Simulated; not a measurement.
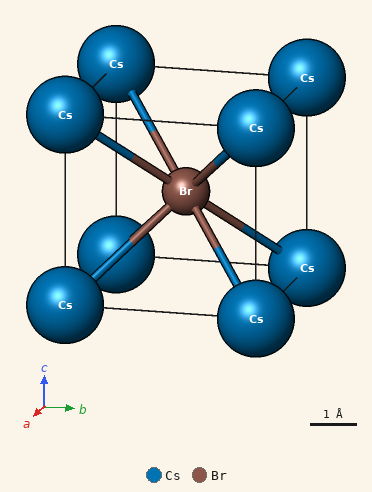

Fig. 1: The input geometry (ball-and-stick view of the cell of the calculation, seen slightly off an axis). An atom can appear more than once, as a periodic image. Near neighbours in the periodic cell (some may lie outside the picture): Cs has 8 Br at 3.74 Å; Br has 8 Cs at 3.74 Å.

Wannier-function calculation of CsBr

The run: Wannier-function calculation of CsBr (2 atoms in the cell). Method and program: maximally localised Wannier functions of r2SCAN bands, plane waves, PAW, no spin polarisation.

The structure derives from an entry of the Crystallography Open Database. The geometry comes from this level: r2SCAN. It belongs to a series of runs on one base structure; here: cation s and anion p, disentangled.

The input:
```yaml
crystal:
  lattice:
    - [4.3196005605, 0.0, 0.0]
    - [0.0, 4.3196005605, 0.0]
    - [0.0, 0.0, 4.3196005605]
  atoms:
    - { symbol: Cs, position: [0.0, 0.0, 0.0] }
    - { symbol: Br, position: [0.5, 0.5, 0.5] }
kpoints:
  mp_grid: { grid: [6, 6, 6] }
  band_path:
    path:
      - [[0.0, 0.0, 0.0], [-2.552302291996e-51, 0.5, -1.116121118674e-68], [0.5, 0.5, -8.174069604978e-35], [0.0, 0.0, 0.0], [0.5, 0.5, 0.5], [-2.552302291996e-51, 0.5, -1.116121118674e-68]]
      - [[0.5, 0.5, 0.5], [0.5, 0.5, -8.174069604978e-35]]
    npoints: 10
hamiltonian:
  xc: r2scan
scf:
  occupations: { method: fixed }
  n_extra_bands: 6
output:
  forces: false
  stress: false
  eigenvalues: true
  wannier:
    kmesh: [4, 4, 4]
    projections: [{ species: Cs, l: s, shell: 6 }, { species: Br, l: p, shell: 4 }]
    minimise: true
    write_hr: true
    conv_tol: 1.0e-08
    max_iter: 3000
    disentanglement: { window: [-7.46, 19.74], frozen_window: [0.54, 7.64] }
```

File wannier.win:
```
! dft wannier90 interface
! projections by site (counted from 0) and shell: 0 6S, 1 4P
! states of the run's bands (counted from 1): 1-2, 6-26
num_bands = 23
num_wann  = 4
num_iter  = 2000
conv_tol = 1e-8
conv_window = 5
dis_win_min = -7.46
dis_win_max = 19.74
dis_froz_min = 0.54
dis_froz_max = 7.64
dis_num_iter = 10000
guiding_centres = true
write_hr = true

begin unit_cell_cart
Ang
             4.3196005605                      0.0                      0.0
                      0.0             4.3196005605                      0.0
                      0.0                      0.0             4.3196005605
end unit_cell_cart

begin atoms_frac
Cs                       0.0                      0.0                      0.0
Br                       0.5                      0.5                      0.5
end atoms_frac

mp_grid = 4 4 4
```

Machine: 4 threads of Arm Neoverse V2, 24 GiB of memory available, shared host.

Run as:
```bash
dft run input.yaml --threads 4 --pin off --max-ram 3686MiB --backend cpu --events-out ev --progress --plain --runs-dir out
```

Output:
```
scf.n_extra_bands = 6 over 8 filled bands (N_el = 16.0): the run solves 14 bands
Engine: dft, aarch64-unknown-linux-gnu
Pseudopotentials: kind: paw
Pseudopotential: Cs, paw, valence charge 9, recommended cutoff 500 eV (meta_gga), Cs.paw
Pseudopotential: Br, paw, valence charge 7, recommended cutoff 500 eV (meta_gga), Br.paw
Functional definition: r2SCAN
  parameter k0 = 0.174
  parameter k1 = 0.065
  parameter a1 = 4.9479
  exchange = r2scan_x(k0 = k0, k1 = k1, a1 = a1)
  correlation = r2scan_c
Crystal: 2 atoms, lattice volume = 80.599 Å³
Basis set: ecut = 500 eV, 2103 PW (Γ), exchange–correlation on 128×128×128 points (64 copies of the dense FFT grid, shifted against one another)
Bands: 14, of which v1, the nominal top of the filled ones, is band 8 counted from 1 (7 counted from 0)
Symmetry: 48 space group operations
Space group: Pm-3m (ITA 221), of the structure as read, at distance tolerance 4.3e-5 Å
k-points: 20 of 216
Non-local potential: Cs, projectors of the file, l = 0: 3, l = 1: 2, l = 2: 2, l = 3: 2
Non-local potential: Br, projectors of the file, l = 0: 2, l = 1: 2, l = 2: 2
PAW form: soft (Blöchl's): semilocal exchange-correlation on the pseudo side does not see the compensation charge
PAW frozen core: Cs, regenerated for the run's functional (the file was generated under x = pbe(κ = 0.804, μ = 0.2195149727645171), c = pbe(β = 0.06672455060314922))
PAW frozen core: Br, regenerated for the run's functional (the file was generated under x = pbe(κ = 0.804, μ = 0.2195149727645171), c = pbe(β = 0.06672455060314922))
PAW one-centre angular grid: Cs, 302 points (default); XC on 160 Gauss nodes
PAW one-centre angular grid: Br, 302 points (default); XC on 160 Gauss nodes
Initial density: superposition of atomic densities (neutral atoms: chi_scale 0, normalization atom), corrected by the library's trained network
Initial wavefunctions: pseudopotential atomic-orbital guess
Functional: x = r2scan, c = r2scan; τ floored in thin density (d = 2e-4 eV/Å³)
SCF iter   1: F=—  HF=-8482.823201 eV  |F-HF|=—  |Δ(HF+E_count)|=         —  Δρ=2.65e-3  dr2=9.09e-3  dr2_τ=2.35e-3  ethr=1.77e-3  ⟨swp⟩=6.6  Hψ=1542  notcnv=0  defer=75
preconditioner: auto → Resta (q_TF=auto, 2.084 Å⁻¹)  ε∞=2.4  [insulator: Δε(μ)=5.299 eV  Ē_g=13.197 eV  n_scr=18 (ndim 8)  ℏωp=15.5 eV  f_vac=0.000  ε∞_Penn≈2.4]
SCF iter   2: F=—  HF=-8482.837200 eV  |F-HF|=—  |Δ(HF+E_count)|=   1.40e-2  Δρ=1.22e-3  dr2=1.81e-3  dr2_τ=9.77e-5  ethr=5.68e-5  ⟨swp⟩=2.9  Hψ=658  notcnv=0  defer=75
SCF iter   3: F=—  HF=-8482.836614 eV  |F-HF|=—  |Δ(HF+E_count)|=   5.86e-4  Δρ=2.52e-4  dr2=3.84e-5  dr2_τ=6.05e-6  ethr=1.13e-5  ⟨swp⟩=3.0  Hψ=498  notcnv=0  defer=77
SCF iter   4: F=—  HF=-8482.836648 eV  |F-HF|=—  |Δ(HF+E_count)|=   3.45e-5  Δρ=4.34e-5  dr2=1.53e-6  dr2_τ=4.86e-7  ethr=2.40e-7  ⟨swp⟩=2.0  Hψ=451  notcnv=0  defer=77
iter 5 did not close the SCF: its close was put off for the readings that it lacked (scf_convergence_deferred on its scf_iter line)
SCF iter   5: F=-8482.836651 eV  HF=-8482.836651 eV  |F-HF|=6.09e-9  |Δ(HF+E_count)|=   2.82e-6  Δρ=6.18e-6  dr2=4.00e-8  dr2_τ=9.50e-9  ethr=9.56e-9  ⟨swp⟩=2.0  Hψ=392  notcnv=0  defer=77
SCF iter   6: F=-8482.836651 eV  HF=-8482.836651 eV  |F-HF|=1.90e-9  |Δ(HF+E_count)|=   6.38e-9  Δρ=2.07e-6  dr2=4.71e-9  dr2_τ=8.07e-10  ethr=2.50e-10  ⟨swp⟩=8.0  Hψ=1632  notcnv=0
SCF 1 converged in 6 iterations: F = -8482.836651 eV  dr2 = 4.71e-9
  greatest PAW one-centre occupation: 0.913 electrons in one spin orbital (limit 2), on the Cs atom at site 0 (counted from 0), in its partial waves of l = 0
NSCF: frozen V_eff on 62 k-points
NSCF: frozen V_eff on 13 k-points
the Wannier pass solved 13 of the 64 points of its mesh, and has the states at the others by symmetry: states obtained by the crystal's operations at points that were solved too leave a residual of 2.27e-12 eV (read by the count's bands and the next), within 4.17e-6 eV
NSCF: frozen V_eff on 13 k-points
the Wannier pass solved 13 of the 64 points of its mesh, and has the states at the others by symmetry: states obtained by the crystal's operations at points that were solved too leave a residual of 2.90e-13 eV (read by the count's bands and the next), within 4.17e-6 eV
NSCF: frozen V_eff on 13 k-points
the Wannier pass solved 13 of the 64 points of its mesh, and has the states at the others by symmetry: states obtained by the crystal's operations at points that were solved too leave a residual of 5.45e-13 eV (read by the count's bands and the next), within 4.17e-6 eV
NSCF: frozen V_eff on 13 k-points
the Wannier pass solved 13 of the 64 points of its mesh, and has the states at the others by symmetry: states obtained by the crystal's operations at points that were solved too leave a residual of 4.01e-13 eV (read by the count's bands and the next), within 4.17e-6 eV
SCF converged after 6 iterations
Free energy (F): -8482.836651 eV
Harris-Foulkes:  -8482.836651 eV  (|F-HF|=1.90e-9)
Internal energy: -8482.836651 eV  (E = F + TS)
E sigma→0 (E₀):  -8482.836651 eV
Fermi energy:    2.541061 eV
--- Per-component energies (eV) ---
  E_band       = -68.756625
  E_kinetic    = 277.414271
  E_local      = -422.436886  (includes V_loc(G=0)·N_el)
  E_nonlocal   = 99.041308
  E_hartree    = 124.600820
  E_xc         = -414.740405
  E_vxc        = -254.174014  (∫ρ·V_xc dr)
  E_paw        = -7363.399966  (= ΣΔE_a)
  E_vpaw       = -30.324610  (= ΣTr[D̂ρ^β])
  E_aug_tail   = -0.000000  (compensation charges beyond the density's cutoff)
  E_vtau       = 12.520726  (kinetic-family band-sum trace: ∫τ·v_τ [+ j·A + Jᵃ·Aᵃ] dr)
  E_ewald      = -783.207478
  E_core_change = -0.108314  (= ΣΔE_core)
  E_smearing   = -0.000000  (= −TS)
  E_closure    = -0.000000  (closes the sum)
  Σ components = -8482.836651   (vs F -8482.836651, Δ=0.00e0)
--- Band table (eV; the first three rows and the last of 20) ---
  k-point 0: bands = ["-17.7743", "-10.2125", "-4.0168", "-4.0168", "-4.0168", "2.5391", "2.5391", "2.5391", "7.7433", "7.9722", "7.9722", "12.3134", "12.3134", "12.3134"]
  k-point 1: bands = ["-17.7614", "-10.2153", "-4.1151", "-3.9926", "-3.9926", "2.1624", "2.4941", "2.4941", "8.1487", "8.3729", "8.5706", "12.1444", "12.1444", "12.4530"]
  k-point 2: bands = ["-17.7356", "-10.2228", "-4.2948", "-3.9432", "-3.9432", "1.5511", "2.4009", "2.4009", "8.6168", "9.6624", "9.9820", "12.0116", "12.0116", "12.0576"]
  k-point 19: bands = ["-17.6369", "-10.0357", "-4.4012", "-4.4012", "-4.4012", "1.4219", "1.4219", "1.4219", "11.4509", "11.4509", "11.4509", "12.2943", "12.2943", "12.2943"]
Wannier search: line search 1 of at most 3000: gauge-dependent spread (as the search counts it) 0.0672928 Å², largest recent change 3.6e-2 Å² and fall left 1.7e-5 Å² against conv_tol 1.0e-8 Å², 0 stops escaped
```

File wannier.spreads.toml:
```
omega_i_ang2 = 11.04695869550558
omega_d_ang2 = 0.00000000000000002864037348401947
omega_od_ang2 = 0.06727555018955127
omega_total_ang2 = 11.114234245695132
least_projectability = 0.5159975709695438
b_vectors_match_mmn = true
n_iter = 7
converged = true
rejected_fitted_steps = 0
dis_converged = true
dis_n_iter = 61
dis_n_moved = 0

[[wannier]]
r = [2.159800280269631, 2.159800280258535, 2.159800280237205]
spread = 1.9154712515846164

[[wannier]]
r = [2.1598002802696326, 2.1598002802552987, 2.1598002802293736]
spread = 1.9154712516007475

[[wannier]]
r = [2.1598002802621807, 2.159800280258535, 2.159800280229371]
spread = 1.915471251609004

[[wannier]]
r = [0.0000000018661606937180404, 0.0000000008112209024920138, -0.000000001960883770638056]
spread = 5.367820490900802

[[curvature_check]]
after_line_search = 7
omega_tilde_before_ang2 = 0.0672755501895513
krylov_steps = 25
lowest_ritz_value_ang2 = 64.71776619872213
residual_ang2 = 3.946073742534e-7
settled = true
outcome = "no-negative-curvature"
```

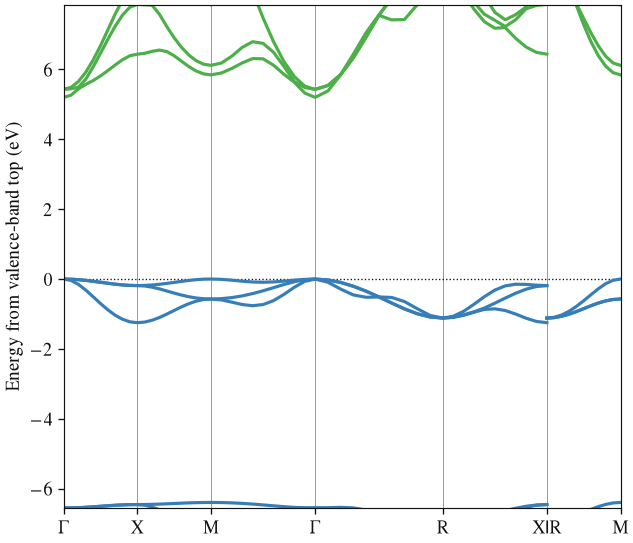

Fig. 2: Band structure along Γ–X–M–Γ–R–X|R–M, with energies from the valence-band top. There is a gap of 5.20 eV on this path, direct, at Γ.

Results in brief:

| quantity | value |
| --- | --- |
| outcome | converged |
| space group (tolerance 0.01 Å) | Pm-3m (221) |
| electrons treated | 16 |
| free energy | −8482.8367 eV |
| total spread of the Wannier functions | 11.114 Å² |
| Fermi energy | 2.541 eV |
| gap on the k-point mesh | 5.20 eV |
| wall time | 6 s (CPU time 22 s) |
| peak memory | 0.46 GiB |
